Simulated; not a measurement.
# Band-structure calculation of NaF

NaF (2 atoms in the cell), computed with DFT, PBE, plane waves, PAW, no spin polarisation.

The structure derives from an entry of the Crystallography Open Database. The geometry comes from this level: r2SCAN. Figures and captions count atoms from 1; the log counts them from 0 in places.

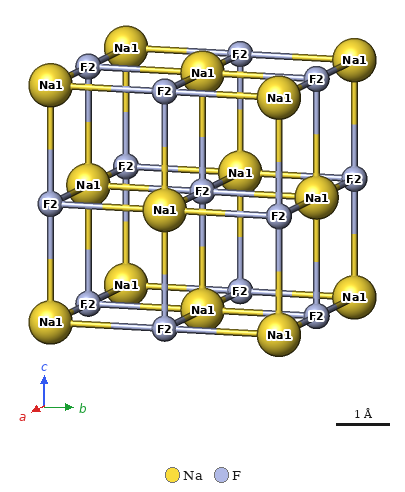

Fig. 1: The structure as given in the input (ball-and-stick view of the cell 4 times as large as that of the calculation, set on its symmetry axes, seen slightly off an axis; atoms are numbered from 1 in the order of the input).

### Input file
```yaml
crystal:
  lattice:
    - [0.0, 2.2972417895, 2.2972417895]
    - [2.2972417895, 0.0, 2.2972417895]
    - [2.2972417895, 2.2972417895, 0.0]
  atoms:
    - { symbol: Na, position: [0.0, 0.0, 0.0] }
    - { symbol: F, position: [0.5, 0.5, 0.5] }
kpoints:
  mp_grid: { grid: [10, 10, 10] }
  band_path:
    path:
      - [[0.0, 0.0, 0.0], [0.5, -2.495293949172e-34, 0.5], [0.625, 0.25, 0.625]]
      - [[0.375, 0.375, 0.75], [0.0, 0.0, 0.0], [0.5, 0.5, 0.5], [0.5, 0.25, 0.75], [0.5, -2.495293949172e-34, 0.5]]
    npoints: 10
hamiltonian:
  xc: pbe
scf:
  occupations: { method: fermi_dirac, width: 0.02 }
  n_extra_bands: 4
output:
  forces: true
  stress: true
  eigenvalues: true
  write_density: true
  write_potential: true
  elf: true
  volumetric_format: npy
```

Command:
```bash
dft run input.yaml --threads 2 --pin off --max-ram 2211MiB --backend cpu --events-out ev --progress --plain --runs-dir out
```

### What the program printed
```
scf.n_extra_bands = 4 over 8 filled bands (N_el = 16.0): the run solves 12 bands
Engine: dft, aarch64-unknown-linux-gnu
Pseudopotentials: kind: paw
Pseudopotential: Na, paw, valence charge 9, recommended cutoff 420 eV (normal), Na.paw
Pseudopotential: F, paw, valence charge 7, recommended cutoff 420 eV (normal), F.paw
Functional definition: PBE
  parameter kappa = 0.804
  parameter beta = 0.06672455060314922
  exchange = pbe_x(kappa = kappa, mu = beta*pi^2/3)
  correlation = pbe_c(beta = beta)
Crystal: 2 atoms, lattice volume = 24.247 Å³
Basis set: ecut = 420 eV, 459 PW (Γ), exchange–correlation on 48×48×48 points (8 copies of the dense FFT grid, shifted against one another)
Bands: 12, of which v1, the nominal top of the filled ones, is band 8 counted from 1 (7 counted from 0)
Symmetry: 48 space group operations
Space group: Fm-3m (ITA 225), of the structure as read, at distance tolerance 2.9e-5 Å
k-points: 47 of 1000
Non-local potential: Na, projectors of the file, l = 0: 3, l = 1: 2, l = 2: 1
Non-local potential: F, projectors of the file, l = 0: 2, l = 1: 2, l = 2: 1
PAW form: soft (Blöchl's): semilocal exchange-correlation on the pseudo side does not see the compensation charge
PAW one-centre angular grid: Na, 110 points (default); XC on 64 Gauss nodes
PAW one-centre angular grid: F, 110 points (default); XC on 64 Gauss nodes
Initial density: superposition of atomic densities (neutral atoms: chi_scale 0, normalization atom), corrected by the library's trained network
Initial wavefunctions: pseudopotential atomic-orbital guess
Functional: x = pbe(κ = 0.804, μ = 0.2195149727645171), c = pbe(β = 0.06672455060314922)
SCF iter   1: F=—  HF=-2297.413288 eV  |F-HF|=—  |Δ(HF+E_count)|=         —  Δρ=8.05e-4  dr2=1.06e-4  ethr=1.77e-3  ⟨swp⟩=5.9  Hψ=3200  notcnv=0
preconditioner: auto → none  [insulator: Δε(μ)=6.450 eV  Ē_g=26.617 eV  σ=0.020 eV  W_gap=1.00  n_scr=8 (ndim 8)  ℏωp=28.2 eV  f_vac=0.108  D(μ)=0.00/eV (n_scr^D=0)  ε∞_Penn≈2.1]
SCF iter   2: F=—  HF=-2297.412992 eV  |F-HF|=—  |Δ(HF+E_count)|=   2.95e-4  Δρ=1.17e-3  dr2=1.90e-4  ethr=6.61e-7  ⟨swp⟩=2.3  Hψ=1395  notcnv=0
SCF iter   3: F=—  HF=-2297.412954 eV  |F-HF|=—  |Δ(HF+E_count)|=   3.85e-5  Δρ=4.11e-4  dr2=2.10e-5  ethr=6.61e-7  ⟨swp⟩=2.0  Hψ=692  notcnv=0
SCF iter   4: F=—  HF=-2297.412908 eV  |F-HF|=—  |Δ(HF+E_count)|=   4.54e-5  Δρ=5.71e-5  dr2=3.57e-7  ethr=1.31e-7  ⟨swp⟩=3.0  Hψ=940  notcnv=0
SCF iter   5: F=—  HF=-2297.412910 eV  |F-HF|=—  |Δ(HF+E_count)|=   1.30e-6  Δρ=5.05e-5  dr2=4.17e-7  ethr=2.23e-9  ⟨swp⟩=2.0  Hψ=892  notcnv=0
SCF iter   6: F=-2297.412909 eV  HF=-2297.412909 eV  |F-HF|=3.63e-8  |Δ(HF+E_count)|=   1.10e-7  Δρ=1.55e-5  dr2=4.08e-8  ethr=6.25e-10  ⟨swp⟩=5.6  Hψ=2914  notcnv=0
SCF 1 converged in 6 iterations: F = -2297.412909 eV  dr2 = 4.08e-8
  greatest PAW one-centre occupation: 0.999 electrons in one spin orbital (limit 2), on the Na atom at site 0 (counted from 0), in its partial waves of l = 0
NSCF: frozen V_eff on 62 k-points
SCF converged after 6 iterations
Free energy (F): -2297.412909 eV
Harris-Foulkes:  -2297.412909 eV  (|F-HF|=3.63e-8)
Internal energy: -2297.412909 eV  (E = F + TS)
E sigma→0 (E₀):  -2297.412909 eV
Fermi energy:    4.466602 eV
--- Per-component energies (eV) ---
  E_band       = -229.976204
  E_kinetic    = 329.567351
  E_local      = -1676.919477  (includes V_loc(G=0)·N_el)
  E_nonlocal   = 188.787947
  E_hartree    = 594.305723
  E_xc         = -120.293458
  E_vxc        = -154.315321  (∫ρ·V_xc dr)
  E_paw        = -463.679217  (= ΣΔE_a)
  E_vpaw       = -105.704059  (= ΣTr[D̂ρ^β])
  E_aug_tail   = 0.002128  (compensation charges beyond the density's cutoff)
  E_ewald      = -1149.183905
  E_smearing   = -0.000000  (= −TS)
  E_closure    = -0.000000  (closes the sum)
  Σ components = -2297.412909   (vs F -2297.412909, Δ=0.00e0)
--- Forces (eV/Å), atoms counted from 1 ---
  atom   1  Na    -0.00000000    -0.00000000    -0.00000000
  atom   2  F      0.00000000    -0.00000000     0.00000000
  max |Σ_I F_I| component: 2.04e-29 eV/Å
--- Stress (GPa, compression-positive) ---
        3.606258       0.000000       0.000000
        0.000000       3.606258      -0.000000
       -0.000000      -0.000000       3.606258
  P = ⅓ Tr σ = 3.6063 GPa (36.063 kbar)
--- Band table (eV; the first three rows and the last of 47) ---
  k-point 0: bands = ["-45.7948", "-17.9887", "-17.6547", "-17.6547", "-17.6547", "1.2161", "1.2161", "1.2161", "7.6720", "20.3882", "20.3882", "20.3882"]
  k-point 1: bands = ["-45.7934", "-18.1230", "-17.6560", "-17.6560", "-17.5076", "1.0126", "1.1888", "1.1888", "8.0353", "19.0988", "20.5503", "20.5503"]
  k-point 2: bands = ["-45.7897", "-18.3184", "-17.6592", "-17.6592", "-17.2779", "0.5473", "1.1214", "1.1214", "8.9701", "17.3343", "20.9612", "20.9612"]
  k-point 46: bands = ["-45.7754", "-18.1701", "-17.7744", "-17.7450", "-17.2385", "0.1819", "0.4566", "0.6399", "14.6065", "14.6204", "16.4380", "18.7691"]
```

### File rho_z.tsv
```
# z_ang	rho[e/angstrom^3]
# format = dft-planar-average/11
# lattice	0.000000000	2.297241790	2.297241790
# lattice	2.297241790	0.000000000	2.297241790
# lattice	2.297241790	2.297241790	0.000000000
# sites	2
# site	11	0.000000000	0.000000000	0.000000000
# site	9	2.297241790	2.297241790	2.297241790
0.000000	1.260562e0
0.135366	1.178015e0
0.270733	9.586322e-1
0.406099	6.771102e-1
0.541465	4.271126e-1
0.676831	2.782359e-1
0.812198	2.430356e-1
0.947564	2.962681e-1
1.082930	4.180834e-1
1.218296	5.938567e-1
1.353663	7.860546e-1
1.489029	9.358386e-1
1.624395	9.922509e-1
1.759762	9.358386e-1
1.895128	7.860546e-1
2.030494	5.938567e-1
2.165860	4.180834e-1
2.301227	2.962681e-1
2.436593	2.430356e-1
2.571959	2.782359e-1
2.707325	4.271126e-1
2.842692	6.771102e-1
2.978058	9.586322e-1
3.113424	1.178015e0
```

### File v_z.tsv
```
# z_ang	v_es[eV]	v_tot[eV]
# format = dft-planar-average/11
# xc	pbe
# density_cutoff_ev	1680
# datasets	Na=:simpson_from_first_knot:soft	F=:simpson_from_first_knot:soft
# lattice	0.000000000	2.297241790	2.297241790
# lattice	2.297241790	0.000000000	2.297241790
# lattice	2.297241790	2.297241790	0.000000000
# sites	2
# site	11	0.000000000	0.000000000	0.000000000
# site	9	2.297241790	2.297241790	2.297241790
0.000000	-2.208543e0	-1.055399e1
0.135366	-1.796626e0	-1.013237e1
0.270733	-6.587467e-1	-8.967452e0
0.406099	9.745336e-1	-7.298609e0
0.541465	2.732452e0	-5.505730e0
0.676831	4.301417e0	-3.925850e0
0.812198	5.042679e0	-3.273734e0
0.947564	4.708275e0	-3.871574e0
1.082930	3.899823e0	-5.075090e0
1.218296	3.033261e0	-6.341441e0
1.353663	2.294701e0	-7.407921e0
1.489029	1.834219e0	-8.100534e0
1.624395	1.692960e0	-8.330829e0
1.759762	1.834219e0	-8.100534e0
1.895128	2.294701e0	-7.407921e0
2.030494	3.033261e0	-6.341441e0
2.165860	3.899823e0	-5.075090e0
2.301227	4.708275e0	-3.871574e0
2.436593	5.042679e0	-3.273734e0
2.571959	4.301417e0	-3.925850e0
2.707325	2.732452e0	-5.505730e0
2.842692	9.745336e-1	-7.298609e0
2.978058	-6.587467e-1	-8.967452e0
3.113424	-1.796626e0	-1.013237e1
```

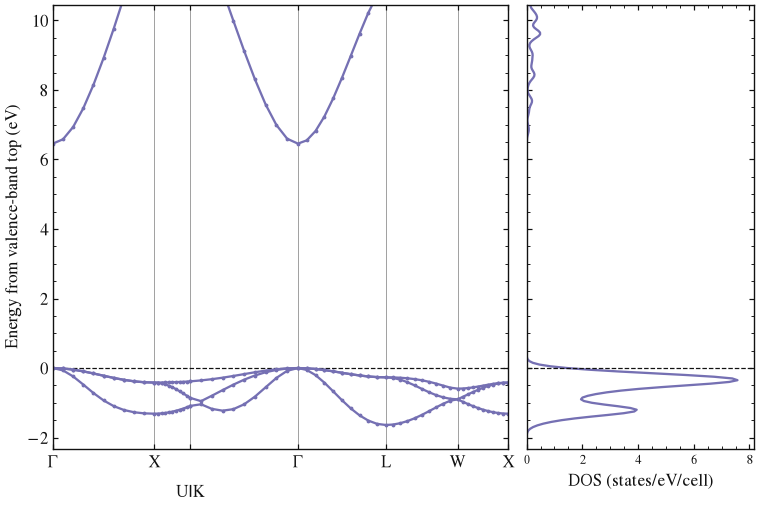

Fig. 2: Band structure along Γ–X–U|K–Γ–L–W–X and density of states (the curve is built from the levels of the k mesh with Gaussians 0.3 eV wide, which also blur the band edges), with energies from the valence-band top. There is a gap of 6.46 eV on this path, direct, at Γ.

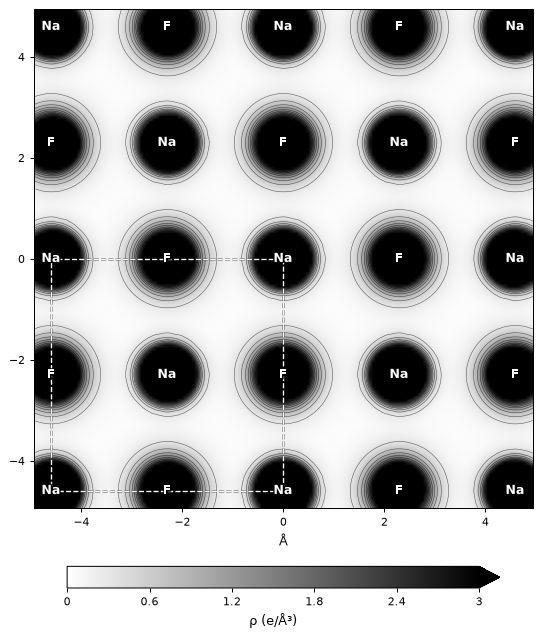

Fig. 3: Valence pseudo-density on the (010) plane of the conventional cell. The plane passes through Na and F nuclei. Na–F (2.30 Å): ρ is about 0.16 e/Å³ halfway. Away from the nuclei the density in this plane falls to 0.04 e/Å³ at its lowest. The plotted fields are those of the smooth pseudo-waves, so they aren't physical inside the PAW spheres.

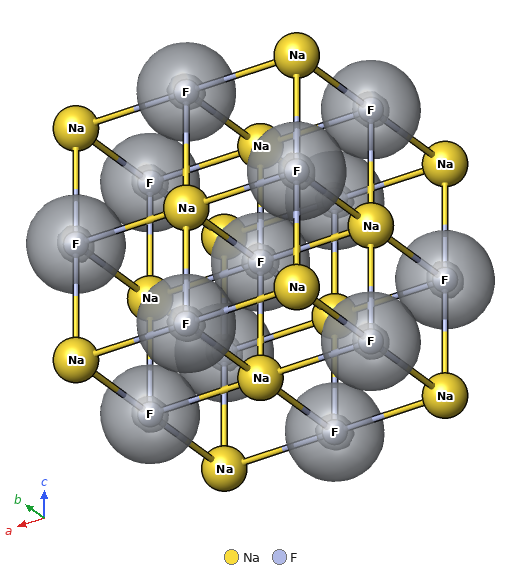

Fig. 4: Isosurface of the electron localisation function at 0.7 (grey), seen at an oblique angle. Only the valence region is drawn (cores and ρ < 0.01 e/Å³ removed). Sticks mark near contacts. The outline is the cell set on symmetry axes.

### Key numbers

- outcome: converged
- space group (tolerance 0.01 Å): Fm-3m (225)
- electrons treated: 16
- free energy: −2297.4129 eV
- Fermi energy: 4.467 eV
- gap on the k-point mesh: 6.46 eV
- pressure: 3.61 GPa
- largest force (length of the vector): under 0.001 eV/Å
- hardware: 2 threads of an Arm (aarch64) CPU, shared host
- wall time: 1.4 s (CPU time 2.6 s)
- peak memory: 0.26 GiB
